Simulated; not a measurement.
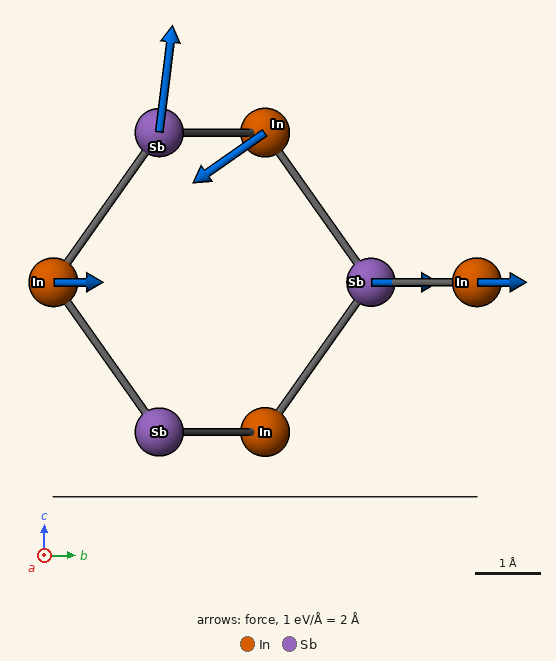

Starting geometry of a slab of composition InSb (cut from the F-43m phase) with the computed forces as blue arrows. The picture is a ball-and-stick view of the cell of the calculation, outlined in the plane, without the vacuum, seen along the a axis.

Case: clean slab, lower planes held. The slab is the (1 1 0) face of InSb. 4 atoms are held fixed.

Theory: DFT PBE+D3(BJ), scalar-relativistic, plane waves, PAW.

The input:
```yaml
crystal:
  lattice:
    - [9.2586444657, 0.0, 0.0]
    - [0.0, 6.5468502863, 0.0]
    - [0.0, 0.0, 20.6293222328]
  atoms:
    - { symbol: In, position: [0.25, 0.5, 0.3877975199] }
    - { symbol: In, position: [0.75, 0.5, 0.3877975199] }
    - { symbol: Sb, position: [0.5, 0.25, 0.3877975199] }
    - { symbol: Sb, position: [0.0, 0.25, 0.3877975199] }
    - { symbol: In, position: [0.5, 0.0, 0.5] }
    - { symbol: In, position: [0.0, 0.0, 0.5] }
    - { symbol: Sb, position: [0.75, 0.75, 0.5] }
    - { symbol: Sb, position: [0.25, 0.75, 0.5] }
    - { symbol: In, position: [0.75, 0.5, 0.6122024801] }
    - { symbol: In, position: [0.25, 0.5, 0.6122024801] }
    - { symbol: Sb, position: [0.0, 0.25, 0.6122024801] }
    - { symbol: Sb, position: [0.5, 0.25, 0.6122024801] }
basis:
  ecutwfc: 420
kpoints:
  mp_grid: { grid: [2, 3, 1] }
hamiltonian:
  xc: pbe
  dispersion: d3bj
scf:
  occupations: { method: gaussian, width: 0.1 }
output:
  forces: true
  eigenvalues: true
  write_density: true
  write_potential: true
  elf: true
  volumetric_format: npy
relax:
  adjacent_minimum: "off"
  f_tol: 0.03
  max_steps: 70
  constraints: [{ sites: [0, 1, 2, 3] }]
efield:
  axis: 3
  dipole_correction: true
  ramp_width: 0.04
```

Launched with:
```bash
dft run input.yaml --threads 4 --pin off --max-ram 12288MiB --backend cpu --events-out ev --progress --plain --runs-dir out
```

> What follows when this structure is relaxed?

It isn't relaxed: the largest force vector, on Sb atoms, is 0.84 eV/Å. The final displacements follow the starting forces only in part (cosine between the two patterns 0.74). After 6 geometry steps the energy has fallen by 1.545 eV per cell of the calculation. Largest force component left free by the constraints: 0.84 eV/Å at the start, 0.018 eV/Å at the end. The largest moves, 0.63 Å, are those of In9 and In10. In9 goes along the normal (−c). By element the largest moves are In 0.63 Å, Sb 0.53 Å. The cell doesn't change. Among the contacts that change: In1–Sb8 2.835 → 2.932 Å, In5–Sb7 2.835 → 2.903 Å, Sb7–In9 2.835 → 2.867 Å, Sb3–In5 2.835 → 2.864 Å. Among the angles between lasting bonds that change: In5–Sb12–In9 109.5° → 85.7°, In1–Sb8–In10 109.5° → 87.3°, Sb3–In5–Sb7 109.5° → 93.1°.

A run of the PBE+D3(BJ) relaxation behind this (12 atoms in its input) took 1.8 min of wall time on 4 threads of Arm Neoverse V2, with a peak memory of 2.2 GiB. The host was shared, and the program was a development build.
